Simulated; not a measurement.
A series of calculations on C

### Relaxation

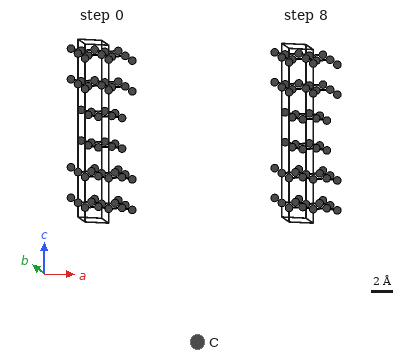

The structure of solid C (set up in R-3m) before (left) and after (right) a relaxation, at one scale.

The picture is a ball-and-stick view of the conventional cell (3 times the calculation's cell), repeated 2 × 2 × 1 with one cell outlined, seen slightly off an axis. Lengths and directions refer to the drawn axes.

Case: relaxed at 15 GPa.

These are results of an electronic-structure code, DFT LDA, scalar-relativistic, plane waves, PAW, not measurements. (plane-wave cutoff 420 eV; k-point mesh 18 × 18 × 18; occupations gaussian; smearing width 0.01 eV; target pressure 15 GPa; no spin polarisation; cell and atoms relaxed; force threshold 0.008 eV/Å; at most 50 steps)

**Describe what moved and what it gained.**

The energy falls by 49.1 meV per atom in 5 accepted moves (8 points after the start). With the target pressure of 15 GPa, the enthalpy E + pV changes by −36.9 meV per atom. The largest force component goes from 0.011 to 0.00054 eV/Å. The pressure goes from 38.46 to 15.00 GPa. The line search rejected the trial step at point 2 of the run, counted from 0. The SCF was repeated twice at an unchanged geometry on a basis and grid sized afresh for the cell, which shifted the energy by 0.6 meV per atom at most. No atom moves by more than 0.005 Å relative to the cell. Cell: a = b 2.369 → 2.419 Å (+2.1 %), c 17.759 → 17.328 Å (−2.4 %). Volume +1.8 %. Among the contacts that change: C–C 1.367 → 1.397 Å. The space group stays R-3m (No. 166). Cost: 110 s on 1 thread of Intel(R) Xeon(R) Platinum 8375C CPU @ 2.90GHz (Ice Lake), with other jobs on the host, peak memory 0.54 GiB.

Limits of the set-up: without a dispersion correction the spacing of layers or molecules that only dispersion holds together is unreliable.

### Relaxation

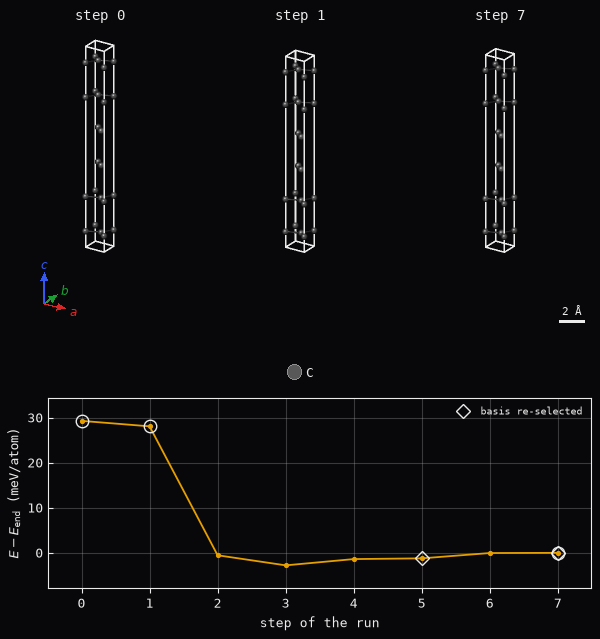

Frames of a relaxation of a crystal of C (set up in R-3m), marked on the history of the run. The picture is a ball-and-stick view of the conventional cell (3 times the calculation's cell), seen slightly off an axis. Lengths and directions refer to the drawn axes.

Case: relaxed at 30 GPa.

Theory: DFT LDA, scalar-relativistic, plane waves, PAW. Settings: plane-wave cutoff 420 eV; k-point mesh 24 × 24 × 24; occupations gaussian; smearing width 0.1 eV; target pressure 30 GPa; no spin polarisation; cell and atoms relaxed; force threshold 0.008 eV/Å; at most 50 steps.

### What happens along the run?

The energy falls by 29.3 meV per atom in 5 accepted moves (7 points after the start). With the target pressure of 30 GPa, the enthalpy E + pV changes by −36.6 meV per atom. Largest force component: 0.024 eV/Å at the start, 0.00057 eV/Å at the end. Pressure: 50.20 GPa at the start and 29.99 GPa at the end. The SCF was repeated twice at an unchanged geometry on a basis and grid sized afresh for the cell, which shifted the energy by 0.2 meV per atom at most. The atoms keep their places relative to the cell (all moves are under 0.005 Å). The drawn cell changes as follows: a = b 2.356 → 2.400 Å (+1.9 %), c 16.872 → 16.161 Å (−4.2 %); the volume changes by −0.6 %. Among the contacts that change: C–C 1.360 → 1.386 Å. The space group stays R-3m (No. 166). Cost: 3.5 min on 1 thread of Intel(R) Xeon(R) Platinum 8375C CPU @ 2.90GHz (Ice Lake), on a shared host, peak memory 0.76 GiB. Energy changes below include the shifts from bases selected anew. From step 0 to 1: volume −2.6 %, energy −1.2 meV per atom. From step 1 to 7: volume +2.1 %, energy −28.1 meV per atom.

Limits of the set-up: without a dispersion correction the spacing of layers or molecules that only dispersion holds together is unreliable.

### A change

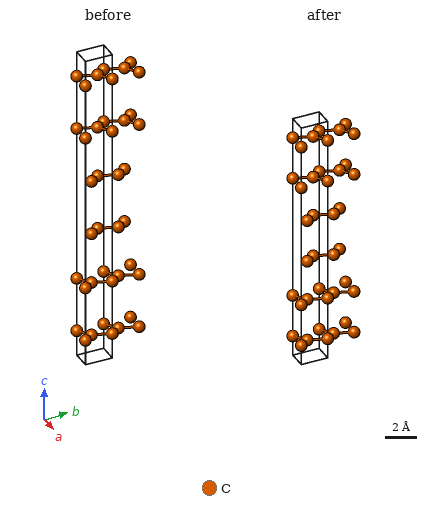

Left: solid C (set up in R-3m). Right: the same structure after one change, at the same scale. Style: ball-and-stick. Shown: the conventional cell (3 times the calculation's cell), repeated 1 × 2 × 1 with one cell outlined, slightly off an axis. Lengths and directions refer to the drawn axes.

Level of theory: DFT LDA, scalar-relativistic, plane waves, PAW. (plane-wave cutoff 420 eV; occupations gaussian; no spin polarisation) The k-mesh is chosen for each cell (18×18×18, 24×24×24). Smearing widths differ between the runs.

The crystal is put under a hydrostatic pressure of 30 GPa. Cell and atoms are relaxed at that pressure.

### How do the computed properties respond?

The drawn cell changes as follows: a = b 2.445 → 2.400 Å (−1.8 %), c 20.727 → 16.161 Å (−22.0 %); the volume changes by −24.9 %. The largest moves relative to the cell, 0.011 Å, are those of C atoms. Some distances before and after: C–C 1.412 → 1.386 Å. The space group stays R-3m (No. 166). The energy rises by 135 meV per atom. (The two runs use different k-meshes.) Pressure: 0.0 GPa before, 30.0 GPa after.

Limits of the set-up: without a dispersion correction the spacing of layers or molecules that only dispersion holds together is unreliable.

### Series

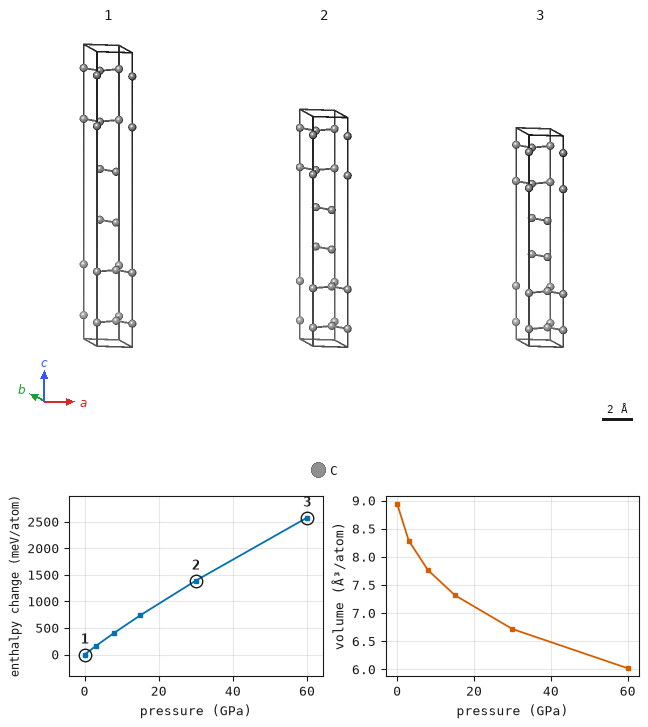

Members of a series of calculations on a crystal of C (set up in R-3m), marked on the first curve. Style: ball-and-stick. Shown: the conventional cell (3 times the calculation's cell), slightly off an axis. Lengths and directions refer to the drawn axes.

All numbers below come from DFT LDA, scalar-relativistic, plane waves, PAW. Settings: plane-wave cutoff 420 eV; occupations gaussian; no spin polarisation. The k-mesh is chosen for each cell (18×18×18, 24×24×24). Smearing widths differ between the runs.

**Describe the series.**

The structure is relaxed at several pressures. 1 (pressure 0.0 GPa): enthalpy change 0.0 meV/atom, volume 8.94 Å³ per atom. 2 (pressure 30.0 GPa): enthalpy change 1393 meV/atom, volume 6.72 Å³ per atom. 3 (pressure 60.0 GPa): enthalpy change 2579 meV/atom, volume 6.02 Å³ per atom. The rest compares 1 with 3. The drawn cell changes as follows: a = b 2.445 → 2.369 Å (−3.1 %), c 20.727 → 14.868 Å (−28.3 %); the volume changes by −32.7 %. Some distances before and after: C–C 1.412 → 1.368 Å.

Limits of the set-up: without a dispersion correction the spacing of layers or molecules that only dispersion holds together is unreliable.
